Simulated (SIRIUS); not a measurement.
System: Cu3N.

```yaml
crystal:
  lattice:
    - [3.80700, 0.00000, 0.00000]
    - [0.00000, 3.80700, 0.00000]
    - [0.00000, 0.00000, 3.80700]
  atoms:
    - { symbol: Cu, position: [0.00000, 0.00000, 0.50000] }
    - { symbol: Cu, position: [0.00000, 0.50000, 0.00000] }
    - { symbol: Cu, position: [0.50000, 0.00000, 0.00000] }
    - { symbol: N, position: [0.00000, 0.00000, 0.00000] }
```

Space group Pm-3m.

All numbers below come from Kohn-Sham DFT of a periodic cell, PBE, all-electron FP-LAPW in SIRIUS 7.12.0.

What can the converged electron density tell about the bonding?

Answer. Cu–N (1.90 Å): the density is about 0.76 e/Å³ at the midpoint.

Does the calculation make it a metal, or give it a gap?

Answer. It is gapped, with a Kohn–Sham gap of 0.97 eV on the k-point mesh, an upper bound to the gap of this method.

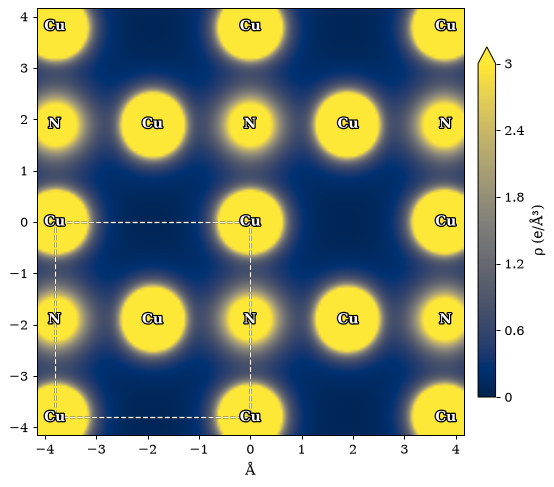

Computed electron density on the (001) plane of the conventional cell. 

The calculation treats all electrons.

Time and hardware: a run of the PBE single point behind this (4 atoms in its input) took 3.4 min on 2 threads of Arm Neoverse V2. The host was shared with other jobs.
